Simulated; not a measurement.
Input file:

```
crystal:
  lattice:
    - [-4.8301248097, 4.8301248097, 0.0]
    - [-4.8301248097, -4.8301248097, 0.0]
    - [4.8301248097, 0.0, 6.4194328281]
  atoms:
    - { symbol: Hf, position: [0.0, 1.0, 0.0] }
    - { symbol: Hf, position: [0.25, 0.25, 0.5] }
    - { symbol: Hf, position: [0.5, 0.5, 0.0] }
    - { symbol: Hf, position: [0.75, 0.75, 0.5] }
    - { symbol: Hf, position: [0.625, 0.125, 0.25] }
    - { symbol: Hf, position: [0.875, 0.375, 0.75] }
    - { symbol: Hf, position: [0.125, 0.625, 0.25] }
    - { symbol: Hf, position: [0.375, 0.875, 0.75] }
    - { symbol: O, position: [0.9300300977, 0.125, 0.25] }
    - { symbol: O, position: [0.1800300977, 0.375, 0.75] }
    - { symbol: O, position: [0.4354488732, 0.6371770584, 0.2770845241], spin: 0.2 }
    - { symbol: O, position: [0.6800300977, 0.875, 0.75] }
    - { symbol: O, position: [0.5, 0.1949699023, 0.0] }
    - { symbol: O, position: [0.75, 0.4449699023, 0.5] }
    - { symbol: O, position: [0.0330427754, 0.7023469278, 0.0219345703], spin: 0.2 }
    - { symbol: O, position: [0.25, 0.9449699023, 0.5] }
    - { symbol: O, position: [0.4870918707, 0.7954739186, -0.0069322148], spin: 0.2 }
    - { symbol: O, position: [0.75, 0.0550300977, 0.5] }
    - { symbol: O, position: [0.0, 0.3050300977, 0.0] }
    - { symbol: O, position: [0.25, 0.5550300977, 0.5] }
    - { symbol: O, position: [0.3315423143, 0.1243511545, 0.2450424522], spin: 0.2 }
    - { symbol: O, position: [0.5699699023, 0.375, 0.75] }
    - { symbol: O, position: [0.8199699023, 0.625, 0.25] }
    - { symbol: O, position: [0.0699699023, 0.875, 0.75] }
    - { symbol: B, position: [0.2975380556, 0.8175905109, 0.1348187261], spin: 0.2 }
  host:
    lattice:
      - [4.8301248097, 0.0, 0.0]
      - [0.0, 4.8301248097, 0.0]
      - [0.0, 0.0, 3.209716414]
    atoms:
      - { symbol: Hf, position: [0.0, 0.0, 0.0] }
      - { symbol: Hf, position: [0.5, 0.5, 0.5] }
      - { symbol: O, position: [0.1949699023, 0.8050300977, 0.5] }
      - { symbol: O, position: [0.3050300977, 0.3050300977, 0.0] }
      - { symbol: O, position: [0.6949699023, 0.6949699023, 0.0] }
      - { symbol: O, position: [0.8050300977, 0.1949699023, 0.5] }
basis:
  ecutwfc: 420
  xc_grid: 2
kpoints:
  mp_grid: { grid: [2, 2, 2], shift: [0.0, 0.0, 0.0] }
hamiltonian:
  xc: pbesol
scf:
  occupations: { method: gaussian, width: 0.01 }
output:
  forces: true
  stress: false
  eigenvalues: true
  populations: true
  charged_corrections:
    defect_position: [0.3125, 0.8125, 0.125]
    epsilon: [[27.3137, 0.0, 0.0], [0.0, 27.3137, 0.0], [0.0, 0.0, 31.2391]]
  write_density: true
  write_potential: true
  elf: true
  volumetric_format: npy
magnetization:
  spin_polarized: true
relax:
  adjacent_minimum: "off"
  f_tol: 0.025
  max_steps: 45
```

Launched as:

```sh
dft run input.yaml --threads 4 --pin off --max-ram 10240MiB --backend cpu --events-out ev --progress --plain --runs-dir out
```

The fields are those of the run's last geometry, not of the input's.

Spin-polarised.

The calculation used DFT PBEsol, scalar-relativistic, plane waves, PAW.

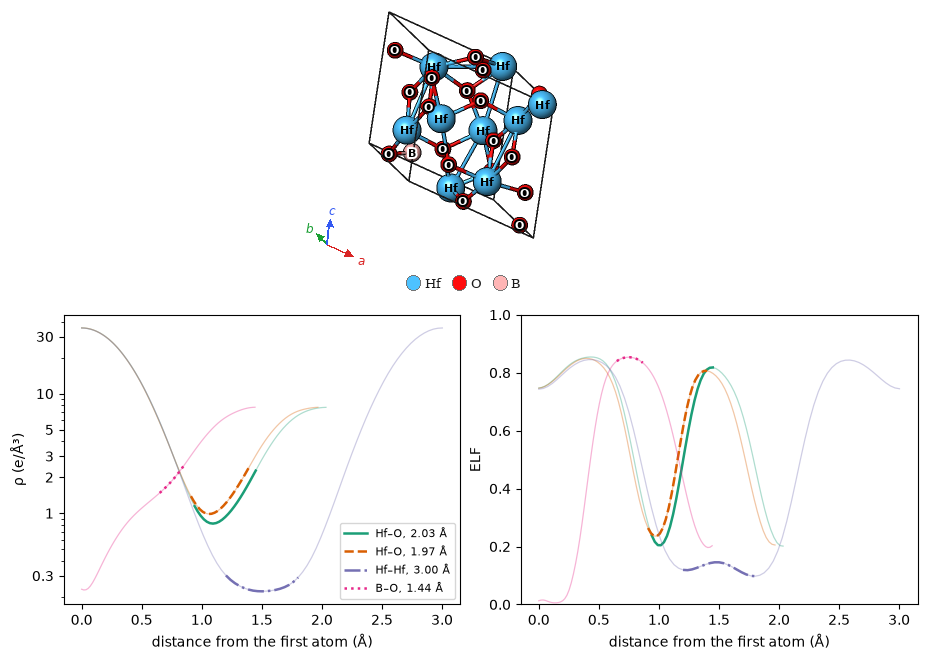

Hf₈BO₁₆ (cell with a defect). Valence electron density and electron localisation function along straight lines between neighbouring atoms. Thin, pale parts lie inside the atomic spheres. The structure is drawn too.

The density is the valence pseudo-density of a PAW calculation; it isn't the true density close to the nuclei.

Q: What can be read from the curves?

A: Hf–O (2.03 Å): the density is about 0.89 e/Å³ at the midpoint; the ELF peaks at about 0.80 in the valence shell of O, 0.6 Å from its nucleus, and drops to about 0.20 between the two atoms (no shared electron pair shows on this line).
Hf–O (1.97 Å): the density is about 1.1 e/Å³ at the midpoint; the ELF peaks at about 0.80 in the valence shell of O, 0.6 Å from its nucleus, and drops to about 0.25 between the two atoms: no shared electron pair shows on this line.
Hf–Hf (3.00 Å): ρ is about 0.22 e/Å³ halfway; the ELF is about 0.15 at the midpoint: no localised pair shows between them.
B–O (1.44 Å): the density is about 1.7 e/Å³ at the midpoint; the ELF peaks at about 0.85 between the atoms; a polar covalent bond.

Timing: a run of the PBEsol relaxation behind this (25 atoms in its input) took 9.1 min (wall time) on 4 threads of Intel Xeon Platinum 8259CL (Skylake/Cascade Lake), with a peak memory of 1.8 GiB. The machine was shared, so the time is rough. The program was a development build.
